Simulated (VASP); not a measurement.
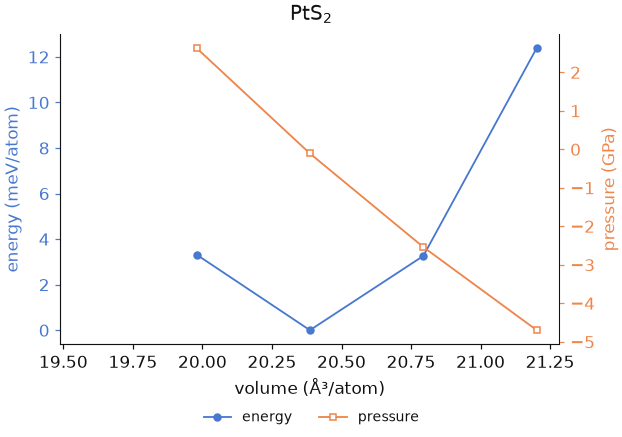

The plot gives the computed energy and pressure against volume for PtS₂, space group P-3m1 (No. 164).

Structure:
```xyz
3
Lattice="3.5517 0.0000 0.0000 -1.7759 3.0759 0.0000 0.0000 0.0000 5.5983" Properties=species:S:1:pos:R:3 pbc="T T T"
Pt   -1.7759    3.0759    5.5983
S     1.7759    1.0253    4.3685
S     0.0000    2.0506    1.2298
```

Method: plane-wave DFT, no spin polarisation; energies at scaled volumes of the given cell, shape and fractions fixed, counted from the fit's minimum, third-order Birch-Murnaghan fit (VASP 6.6.1). Level: r2SCAN.

k mesh 8×8×4; occupations Gaussian; smearing width 0.02 eV; potentials VASP PAW PBE potentials, recommended; wave cutoff 520 eV.

The point at volume 19.57 Å³/atom is left out of the plot. What does the calculation give there?

```json
{"volume (Å³/atom)": "19.57", "energy (meV/atom)": "14.02", "pressure (GPa)": "5.70"}
```

Keep in mind: spin-orbit coupling left out, heavy elements; the atomic fractions, and in a volume scan the shape, are frozen while scaling, which makes layered, chain and framework solids too stiff.

Timing: 6 timed runs behind this (r2SCAN equation of state; inputs of 3 atoms) took 60 s to 5.2 min of wall time each (median 61 s), on one MPI rank of Intel Xeon 6975P-C (Granite Rapids). Launch command: `mpirun -np 1 vasp_std > vasp.out`. The hosts were shared with other jobs.
